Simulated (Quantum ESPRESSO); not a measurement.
HfB: single-point calculation

HfB (Fm-3m, 2 atoms in the cell), computed with Kohn-Sham DFT of a periodic cell, PBE, SSSP 1.3 efficiency PBE, no spin polarisation (Quantum ESPRESSO 7.5).

The structure derives from an entry of the Crystallography Open Database.

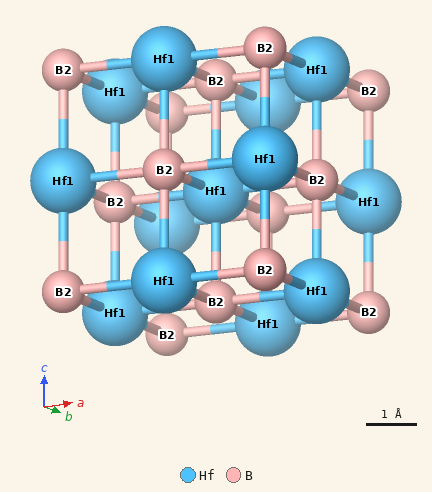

*The structure as given in the input (ball-and-stick view of the cell 4 times as large as that of the calculation, set on its symmetry axes, seen at an oblique angle; atoms are numbered from 1 in the order of the input). An atom can appear more than once, as a periodic image.*

### Input
```
&CONTROL
  calculation = 'scf'
  prefix = 'pwscf'
  outdir = './tmp'
  pseudo_dir = './pseudo'
  tstress = .true.
  disk_io = 'nowf'
/
&SYSTEM
  ibrav = 0
  nat = 2
  ntyp = 2
  ecutwfc = 60
  ecutrho = 440
  nbnd = 13
  occupations = 'smearing'
  smearing = 'fd'
  degauss = 0.00367493
/
&ELECTRONS
  conv_thr = 4d-10
  electron_maxstep = 120
  mixing_beta = 0.5
/
ATOMIC_SPECIES
Hf   178.4900 Hf-sp.oncvpsp.upf
B     10.8100 b_pbe_v1.4.uspp.F.UPF
CELL_PARAMETERS angstrom
   0.0000000000    2.3100000000    2.3100000000
   2.3100000000    0.0000000000    2.3100000000
   2.3100000000    2.3100000000    0.0000000000
ATOMIC_POSITIONS crystal
Hf     0.5000000000    0.5000000000    0.5000000000
B      0.0000000000    0.0000000000    0.0000000000
K_POINTS automatic
10 10 10 0 0 0
```

Run on 2 threads of Intel Xeon (Granite Rapids), 192 GiB of memory available, shared host.

Command:
```bash
OMP_NUM_THREADS=1 mpirun -n 2 pw.x -nk 2 -in pw.in > pw.out
```

### What the program printed
```
This program is part of the open-source Quantum ESPRESSO suite
     for quantum simulation of materials; please cite
         "P. Giannozzi et al., J. Phys.:Condens. Matter 21 395502 (2009);
         "P. Giannozzi et al., J. Phys.:Condens. Matter 29 465901 (2017);
         "P. Giannozzi et al., J. Chem. Phys. 152 154105 (2020);
          URL
     in publications or presentations arising from this work. More details at

     Message from routine setup:
     using ibrav=0 with symmetry is DISCOURAGED, use correct ibrav instead

     K-points division:     npool     =       2
     Subspace diagonalization in iterative solution of the eigenvalue problem:
     a serial algorithm will be used

     G-vector sticks info
     --------------------
     sticks:   dense  smooth     PW     G-vecs:    dense   smooth      PW
     Sum        1159     637    199                25893    10417    1837

     Using Slab Decomposition

     bravais-lattice index     =            0
     lattice parameter (alat)  =       6.1734  a.u.
     unit-cell volume          =     166.3652 (a.u.)^3
     number of atoms/cell      =            2
     number of atomic types    =            2
     number of electrons       =        15.00
     number of Kohn-Sham states=           13
     kinetic-energy cutoff     =      60.0000  Ry
     charge density cutoff     =     440.0000  Ry
     scf convergence threshold =      4.0E-10
     mixing beta               =       0.5000
     number of iterations used =            8  plain     mixing
     Exchange-correlation=  SLA  PW   PBX  PBC
                           (   1   4   3   4   0   0   0)

     celldm(1)=   6.173420  celldm(2)=   0.000000  celldm(3)=   0.000000
     celldm(4)=   0.000000  celldm(5)=   0.000000  celldm(6)=   0.000000

     crystal axes: (cart. coord. in units of alat)
               a(1) = (   0.000000   0.707107   0.707107 )
               a(2) = (   0.707107   0.000000   0.707107 )
               a(3) = (   0.707107   0.707107   0.000000 )

     reciprocal axes: (cart. coord. in units 2 pi/alat)
               b(1) = ( -0.707107  0.707107  0.707107 )
               b(2) = (  0.707107 -0.707107  0.707107 )
               b(3) = (  0.707107  0.707107 -0.707107 )

     PseudoPot. # 1 for Hf read from file:
     Hf-sp.oncvpsp.upf
     Pseudo is Norm-conserving + core correction, Zval = 12.0
     Generated using ONCVPSP code by D. R. Hamann
     Using radial grid of 1656 points,  8 beta functions with:
                l(1) =   0
                l(2) =   0
                l(3) =   1
                l(4) =   1
                l(5) =   2
                l(6) =   2
                l(7) =   3
                l(8) =   3

     PseudoPot. # 2 for B  read from file:
     b_pbe_v1.4.uspp.F.UPF
     Pseudo is Ultrasoft + core correction, Zval =  3.0
     Generated by new atomic code, or converted to UPF format
     Using radial grid of  781 points,  4 beta functions with:
                l(1) =   0
                l(2) =   0
                l(3) =   1
                l(4) =   1
     Q(r) pseudized with  8 coefficients,  rinner =    1.100   1.100   1.100

     atomic species   valence    mass     pseudopotential
     Hf               12.00   178.49000     Hf( 1.00)
     B                 3.00    10.81000     B ( 1.00)

     48 Sym. Ops., with inversion, found

   Cartesian axes

     site n.     atom                  positions (alat units)
         1        Hf     tau(   1) = (   0.7071068   0.7071068   0.7071068  )
         2        B      tau(   2) = (   0.0000000   0.0000000   0.0000000  )

     number of k points=    47  Fermi-Dirac smearing, width (Ry)=  0.0037
                       cart. coord. in units 2pi/alat
        k(    1) = (   0.0000000   0.0000000   0.0000000), wk =   0.0020000
        k(    2) = (   0.0707107   0.0707107  -0.0707107), wk =   0.0160000
        k(    3) = (   0.1414214   0.1414214  -0.1414214), wk =   0.0160000
        k(    4) = (   0.2121320   0.2121320  -0.2121320), wk =   0.0160000
        k(    5) = (   0.2828427   0.2828427  -0.2828427), wk =   0.0160000
        k(    6) = (  -0.3535534  -0.3535534   0.3535534), wk =   0.0080000
        k(    7) = (   0.1414214  -0.0000000   0.0000000), wk =   0.0120000
        k(    8) = (   0.2121320   0.0707107  -0.0707107), wk =   0.0480000
        k(    9) = (   0.2828427   0.1414214  -0.1414214), wk =   0.0480000
        k(   10) = (   0.3535534   0.2121320  -0.2121320), wk =   0.0480000
        k(   11) = (  -0.2828427  -0.4242641   0.4242641), wk =   0.0480000
        k(   12) = (  -0.2121320  -0.3535534   0.3535534), wk =   0.0480000
        k(   13) = (  -0.1414214  -0.2828427   0.2828427), wk =   0.0480000
        k(   14) = (  -0.0707107  -0.2121320   0.2121320), wk =   0.0480000
        k(   15) = (   0.0000000  -0.1414214   0.1414214), wk =   0.0240000
        k(   16) = (   0.2828427  -0.0000000   0.0000000), wk =   0.0120000
        k(   17) = (   0.3535534   0.0707107  -0.0707107), wk =   0.0480000
        k(   18) = (   0.4242641   0.1414214  -0.1414214), wk =   0.0480000
        k(   19) = (  -0.2121320  -0.4949747   0.4949747), wk =   0.0480000
        k(   20) = (  -0.1414214  -0.4242641   0.4242641), wk =   0.0480000
        k(   21) = (  -0.0707107  -0.3535534   0.3535534), wk =   0.0480000
        k(   22) = (   0.0000000  -0.2828427   0.2828427), wk =   0.0240000
        k(   23) = (   0.4242641   0.0000000  -0.0000000), wk =   0.0120000
        k(   24) = (   0.4949747   0.0707107  -0.0707107), wk =   0.0480000
        k(   25) = (  -0.1414214  -0.5656854   0.5656854), wk =   0.0480000
        k(   26) = (  -0.0707107  -0.4949747   0.4949747), wk =   0.0480000
        k(   27) = (  -0.0000000  -0.4242641   0.4242641), wk =   0.0240000
        k(   28) = (   0.5656854  -0.0000000   0.0000000), wk =   0.0120000
        k(   29) = (  -0.0707107  -0.6363961   0.6363961), wk =   0.0480000
        k(   30) = (   0.0000000  -0.5656854   0.5656854), wk =   0.0240000
        k(   31) = (  -0.7071068   0.0000000   0.0000000), wk =   0.0060000
        k(   32) = (   0.2828427   0.1414214   0.0000000), wk =   0.0480000
        k(   33) = (   0.3535534   0.2121320  -0.0707107), wk =   0.0960000
        k(   34) = (  -0.2828427  -0.4242641   0.5656854), wk =   0.0960000
        k(   35) = (  -0.2121320  -0.3535534   0.4949747), wk =   0.0480000
        k(   36) = (   0.4242641   0.1414214  -0.0000000), wk =   0.0480000
        k(   37) = (  -0.2121320  -0.4949747   0.6363961), wk =   0.0960000
        k(   38) = (  -0.1414214  -0.4242641   0.5656854), wk =   0.0960000
        k(   39) = (  -0.0707107  -0.3535534   0.4949747), wk =   0.0960000
        k(   40) = (   0.0000000  -0.2828427   0.4242641), wk =   0.0480000
        k(   41) = (  -0.1414214  -0.5656854   0.7071068), wk =   0.0480000
        k(   42) = (  -0.0707107  -0.4949747   0.6363961), wk =   0.0960000
        k(   43) = (  -0.0000000  -0.4242641   0.5656854), wk =   0.0480000
        k(   44) = (  -0.7071068   0.1414214   0.0000000), wk =   0.0240000
        k(   45) = (  -0.1414214  -0.4242641   0.7071068), wk =   0.0480000
        k(   46) = (  -0.0707107  -0.3535534   0.6363961), wk =   0.0480000
        k(   47) = (  -0.7071068   0.2828427   0.0000000), wk =   0.0240000

     Dense  grid:    25893 G-vectors     FFT dimensions: (  45,  45,  45)

     Smooth grid:    10417 G-vectors     FFT dimensions: (  32,  32,  32)

     Initial potential from superposition of free atoms

     starting charge      14.9979, renormalised to      15.0000
     Starting wfcs are   14 randomized atomic wfcs

     Self-consistent Calculation

     iteration #  1     ecut=    60.00 Ry     beta= 0.50
     Davidson diagonalization with overlap
     ethr =  1.00E-02,  avg # of iterations =  3.2

     total energy              =    -119.20446408 Ry
     estimated scf accuracy    <       0.19935006 Ry

     iteration #  2     ecut=    60.00 Ry     beta= 0.50
     Davidson diagonalization with overlap
     ethr =  1.33E-03,  avg # of iterations =  2.2

     total energy              =    -119.25817987 Ry
     estimated scf accuracy    <       0.00766384 Ry

     iteration #  3     ecut=    60.00 Ry     beta= 0.50
     Davidson diagonalization with overlap
     ethr =  5.11E-05,  avg # of iterations =  2.9

     total energy              =    -119.25943485 Ry
     estimated scf accuracy    <       0.00053190 Ry

     iteration #  4     ecut=    60.00 Ry     beta= 0.50
     Davidson diagonalization with overlap
     ethr =  3.55E-06,  avg # of iterations =  3.4

     total energy              =    -119.25949216 Ry
     estimated scf accuracy    <       0.00024143 Ry

     iteration #  5     ecut=    60.00 Ry     beta= 0.50
     Davidson diagonalization with overlap
     ethr =  1.61E-06,  avg # of iterations =  2.0

     total energy              =    -119.25954251 Ry
     estimated scf accuracy    <       0.00000026 Ry

     iteration #  6     ecut=    60.00 Ry     beta= 0.50
     Davidson diagonalization with overlap
     ethr =  1.70E-09,  avg # of iterations =  4.1

     total energy              =    -119.25954137 Ry
     estimated scf accuracy    <       0.00000474 Ry

     iteration #  7     ecut=    60.00 Ry     beta= 0.50
     Davidson diagonalization with overlap
     ethr =  1.70E-09,  avg # of iterations =  3.1

     total energy              =    -119.25954254 Ry
     estimated scf accuracy    <       0.00000013 Ry

     iteration #  8     ecut=    60.00 Ry     beta= 0.50
     Davidson diagonalization with overlap
     ethr =  8.57E-10,  avg # of iterations =  2.0

     End of self-consistent calculation

          k = 0.0000 0.0000 0.0000 (  1291 PWs)   bands (ev):

   -44.9034 -13.4153 -13.4153 -13.4153   5.2887  17.0627  17.0627  17.0627
    18.8329  18.8329  18.8329  19.0821  19.0821

          k = 0.0707 0.0707-0.0707 (  1309 PWs)   bands (ev):

   -44.8991 -13.4899 -13.4228 -13.4228   5.5764  16.1546  16.6934  16.6934
    17.7938  17.7938  19.2909  21.0672  21.0672

          k = 0.1414 0.1414-0.1414 (  1324 PWs)   bands (ev):

   -44.8877 -13.6802 -13.4425 -13.4425   6.3805  14.6305  15.3975  15.3975
    18.3792  18.3792  19.7947  23.4467  23.4467

          k = 0.2121 0.2121-0.2121 (  1314 PWs)   bands (ev):

   -44.8736 -13.9062 -13.4666 -13.4666   7.5450  13.1309  14.3427  14.3427
    19.5080  19.5080  20.3406  25.9004  25.9004

          k = 0.2828 0.2828-0.2828 (  1302 PWs)   bands (ev):

   -44.8621 -14.0823 -13.4859 -13.4859   8.8580  11.7617  13.6919  13.6919
    20.7645  20.7645  21.2700  25.1195  28.0258

          k =-0.3536-0.3536 0.3536 (  1308 PWs)   bands (ev):

   -44.8577 -14.1481 -13.4932 -13.4932   9.8345  10.7995  13.4728  13.4728
    21.4076  21.4076  22.4494  23.3330  29.4243

          k = 0.1414-0.0000 0.0000 (  1299 PWs)   bands (ev):

   -44.8976 -13.4846 -13.4404 -13.4404   5.6690  16.0469  16.5822  16.6826
    16.6826  19.2426  19.7340  19.7340  22.0500

          k = 0.2121 0.0707-0.0707 (  1315 PWs)   bands (ev):

   -44.8886 -13.6262 -13.4682 -13.4540   6.2904  14.6509  15.4342  16.0580
    17.2359  19.1116  20.3637  21.6751  23.8910

          k = 0.2828 0.1414-0.1414 (  1312 PWs)   bands (ev):

   -44.8754 -13.8342 -13.4953 -13.4780   7.3176  13.3091  14.4005  15.0341
    18.1140  19.9481  20.8995  23.9126  26.0938

          k = 0.3536 0.2121-0.2121 (  1308 PWs)   bands (ev):

   -44.8630 -14.0199 -13.5116 -13.5102   8.5641  12.0343  13.7701  14.1921
    19.2293  21.0601  21.6690  25.9163  25.9746

          k =-0.2828-0.4243 0.4243 (  1307 PWs)   bands (ev):

   -44.8563 -14.1178 -13.5381 -13.5109   9.8336  10.8167  13.5513  13.7073
    20.4976  21.5012  22.2719  24.3770  27.5893

          k =-0.2121-0.3536 0.3536 (  1307 PWs)   bands (ev):

   -44.8577 -14.0960 -13.5503 -13.4936   9.4683  11.1837  13.6292  13.6906
    20.6933  21.0192  21.9809  24.8198  26.9641

          k =-0.1414-0.2828 0.2828 (  1315 PWs)   bands (ev):

   -44.8668 -13.9627 -13.5412 -13.4662   8.1679  12.4996  13.9713  14.1358
    19.3834  20.3167  21.4343  25.1430  26.5732

          k =-0.0707-0.2121 0.2121 (  1321 PWs)   bands (ev):

   -44.8801 -13.7652 -13.5119 -13.4389   6.9549  13.9540  14.7245  14.8180
    18.2231  19.6438  20.5439  23.0413  25.6857

          k = 0.0000-0.1414 0.1414 (  1311 PWs)   bands (ev):

   -44.8924 -13.5825 -13.4670 -13.4223   6.0341  15.4777  15.6031  15.8291
    17.4935  18.8263  19.9787  21.3097  23.2544

          k = 0.2828-0.0000 0.0000 (  1307 PWs)   bands (ev):

   -44.8824 -13.6599 -13.5059 -13.5059   6.6743  13.7988  15.5782  16.4022
    16.4022  19.6890  21.3852  21.3852  24.6180

          k = 0.3536 0.0707-0.0707 (  1315 PWs)   bands (ev):

   -44.8715 -13.8030 -13.5411 -13.5401   7.4323  12.9795  14.6833  15.9354
    16.9367  20.2916  21.9878  22.6771  25.9917

          k = 0.4243 0.1414-0.1414 (  1308 PWs)   bands (ev):

   -44.8601 -13.9546 -13.5880 -13.5605   8.3992  12.2494  13.9557  15.0894
    17.8385  21.3837  22.3657  24.1386  26.7742

          k =-0.2121-0.4950 0.4950 (  1301 PWs)   bands (ev):

   -44.8524 -14.0463 -13.6440 -13.5570   9.3929  11.4591  13.6736  14.3831
    18.9529  21.7628  22.3855  25.7558  25.9790

          k =-0.1414-0.4243 0.4243 (  1295 PWs)   bands (ev):

   -44.8515 -14.0494 -13.6836 -13.5318   9.9812  10.9085  13.6476  13.9797
    20.3656  20.9197  21.8896  26.0482  26.5629

          k =-0.0707-0.3536 0.3536 (  1308 PWs)   bands (ev):

   -44.8577 -13.9739 -13.6804 -13.4943   9.0791  11.7509  13.7675  13.9197
    19.7039  21.4471  21.8649  24.1835  26.5027

          k = 0.0000-0.2828 0.2828 (  1326 PWs)   bands (ev):

   -44.8686 -13.8655 -13.6155 -13.4588   7.9212  12.9157  14.1223  14.1898
    18.7129  21.1866  21.3796  23.1498  27.9496

          k = 0.4243 0.0000-0.0000 (  1311 PWs)   bands (ev):

   -44.8635 -13.8653 -13.5862 -13.5862   7.7706  12.7197  14.6221  16.5568
    16.5568  20.3050  22.7319  22.7319  26.3682

          k = 0.4950 0.0707-0.0707 (  1301 PWs)   bands (ev):

   -44.8544 -13.9604 -13.6366 -13.6136   8.2278  12.6982  14.0835  16.2145
    17.0356  21.2179  22.8545  23.1260  27.3036

          k =-0.1414-0.5657 0.5657 (  1300 PWs)   bands (ev):

   -44.8477 -14.0059 -13.7202 -13.6132   8.7603  12.5884  13.7420  15.4105
    17.7192  22.1051  22.6388  23.8508  26.4618

          k =-0.0707-0.4950 0.4950 (  1303 PWs)   bands (ev):

   -44.8459 -13.9739 -13.8167 -13.5851   9.3445  12.0461  13.6320  14.6752
    18.6777  21.4312  22.5895  25.3427  25.9125

          k =-0.0000-0.4243 0.4243 (  1306 PWs)   bands (ev):

   -44.8497 -13.9410 -13.8229 -13.5398   9.6988  11.4409  13.5798  14.1630
    20.2379  20.4501  22.5538  24.1694  28.0920

          k = 0.5657-0.0000 0.0000 (  1306 PWs)   bands (ev):

   -44.8482 -14.0236 -13.6506 -13.6506   8.1439  13.2433  13.9826  16.9814
    16.9814  20.8724  22.9771  22.9771  25.8249

          k =-0.0707-0.6364 0.6364 (  1303 PWs)   bands (ev):

   -44.8438 -14.0511 -13.6985 -13.6581   8.2850  13.5761  13.7773  16.5775
    17.2012  21.8527  22.7358  22.8130  24.9961

          k = 0.0000-0.5657 0.5657 (  1302 PWs)   bands (ev):

   -44.8429 -14.0079 -13.7876 -13.6332   8.6995  13.1351  13.7410  15.6088
    17.5371  22.0966  22.8935  23.8040  24.8790

          k =-0.7071 0.0000 0.0000 (  1298 PWs)   bands (ev):

   -44.8423 -14.0823 -13.6751 -13.6751   8.1120  13.7607  13.9371  17.2345
    17.2345  21.1104  22.7885  22.7885  24.2776

          k = 0.2828 0.1414 0.0000 (  1321 PWs)   bands (ev):

   -44.8786 -13.7433 -13.5364 -13.4663   7.0096  13.6263  14.8046  15.3801
    17.5053  20.0212  21.2297  22.2844  25.6187

          k = 0.3536 0.2121-0.0707 (  1309 PWs)   bands (ev):

   -44.8663 -13.9000 -13.5938 -13.4910   8.0513  12.5971  14.0820  14.6227
    18.3262  21.0008  21.8284  23.6866  26.8947

          k =-0.2828-0.4243 0.5657 (  1311 PWs)   bands (ev):

   -44.8563 -14.0298 -13.6232 -13.5210   9.2141  11.5366  13.7065  14.1135
    19.4031  21.5116  22.0946  25.2671  25.9996

          k =-0.2121-0.3536 0.4950 (  1300 PWs)   bands (ev):

   -44.8524 -14.0793 -13.6309 -13.5351  10.1247  10.6794  13.6358  13.9129
    20.5680  20.7496  22.1776  25.6661  27.0617

          k = 0.4243 0.1414-0.0000 (  1305 PWs)   bands (ev):

   -44.8615 -13.8993 -13.6213 -13.5561   8.0988  12.5397  14.1992  15.4795
    17.4465  21.1764  22.5996  22.9718  26.9546

          k =-0.2121-0.4950 0.6364 (  1304 PWs)   bands (ev):

   -44.8524 -13.9782 -13.6894 -13.5829   8.8371  12.2140  13.7656  14.8478
    18.3026  21.9516  22.5020  23.6555  27.0554

          k =-0.1414-0.4243 0.5657 (  1298 PWs)   bands (ev):

   -44.8477 -14.0050 -13.7474 -13.5886   9.4638  11.7774  13.6462  14.4015
    19.2469  21.1738  22.4383  25.2617  26.4996

          k =-0.0707-0.3536 0.4950 (  1302 PWs)   bands (ev):

   -44.8491 -13.9805 -13.7708 -13.5625   9.6228  11.5447  13.6108  14.1920
    20.0947  20.5377  22.4198  24.6427  27.2340

          k = 0.0000-0.2828 0.4243 (  1303 PWs)   bands (ev):

   -44.8562 -13.9439 -13.7121 -13.5223   8.9691  11.9483  13.7468  14.2318
    19.0956  21.7981  22.3900  23.2737  26.9222

          k =-0.1414-0.5657 0.7071 (  1304 PWs)   bands (ev):

   -44.8476 -14.0070 -13.6893 -13.6420   8.4591  13.0470  13.7830  15.7181
    17.6974  21.9874  22.6076  22.9490  26.4574

          k =-0.0707-0.4950 0.6364 (  1302 PWs)   bands (ev):

   -44.8438 -13.9930 -13.7734 -13.6469   8.8328  13.0667  13.6605  14.9156
    18.3560  21.8770  22.6878  23.4189  25.8090

          k =-0.0000-0.4243 0.5657 (  1298 PWs)   bands (ev):

   -44.8444 -13.9111 -13.8808 -13.6132   9.3102  12.3724  13.5881  14.4770
    19.1097  21.0342  22.8629  24.1735  26.1402

          k =-0.7071 0.1414 0.0000 (  1298 PWs)   bands (ev):

   -44.8423 -14.0445 -13.7152 -13.6772   8.4115  13.6314  13.8269  15.6893
    17.8963  22.2080  22.4628  22.7942  24.9045

          k =-0.1414-0.4243 0.7071 (  1294 PWs)   bands (ev):

   -44.8462 -13.9580 -13.7895 -13.6232   9.1843  12.4521  13.5694  14.4135
    19.3098  21.1209  22.8863  23.3983  26.8145

          k =-0.0707-0.3536 0.6364 (  1300 PWs)   bands (ev):

   -44.8438 -13.9250 -13.8461 -13.6457   9.3120  12.5946  13.5721  14.1741
    20.0592  20.3688  22.6985  23.8030  26.2195

          k =-0.7071 0.2828 0.0000 (  1302 PWs)   bands (ev):

   -44.8424 -13.9446 -13.8188 -13.6806   9.0498  13.5163  13.6144  13.8546
    19.4691  21.2569  22.8036  22.8335  25.9472

     the Fermi energy is    14.8390 ev

!    total energy              =    -119.25954257 Ry
     estimated scf accuracy    <          4.7E-11 Ry
     smearing contrib. (-TS)   =      -0.00082994 Ry
     internal energy E=F+TS    =    -119.25871263 Ry

     The total energy is F=E-TS. E is the sum of the following terms:
     one-electron contribution =     -11.40385097 Ry
     hartree contribution      =      13.19821999 Ry
     xc contribution           =     -31.71781270 Ry
     ewald contribution        =     -89.33526894 Ry

     convergence has been achieved in   8 iterations

     Computing stress (Cartesian axis) and pressure

          total   stress  (Ry/bohr**3)                   (kbar)     P=      306.59
   0.00208413  -0.00000000  -0.00000000          306.59       -0.00       -0.00
  -0.00000000   0.00208413  -0.00000000           -0.00      306.59       -0.00
  -0.00000000  -0.00000000   0.00208413           -0.00       -0.00      306.59

=------------------------------------------------------------------------------=
   JOB DONE.
=------------------------------------------------------------------------------=
```

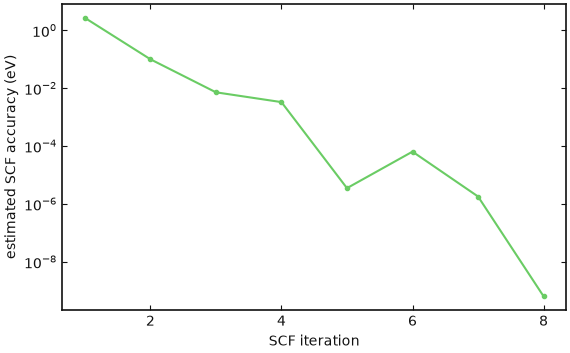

*Convergence of the self-consistent field: estimated SCF accuracy against the iteration.*

The field takes 8 iterations in all.

### Results in brief

```csv
quantity,value
outcome,converged
space group (tolerance 0.01 Å),Fm-3m (225)
electrons treated,15
free energy,−1622.6087 eV
Fermi energy,14.839 eV
gap on the k-point mesh,none (metallic)
pressure,30.66 GPa
wall time,4.7 s (CPU time 8.8 s)
peak memory,0.16 GiB
```

### Notes

Spin–orbit coupling is left out, which matters for Hf. The cell is under a pressure of 31 GPa at this level, so it is not at its volume of zero pressure.
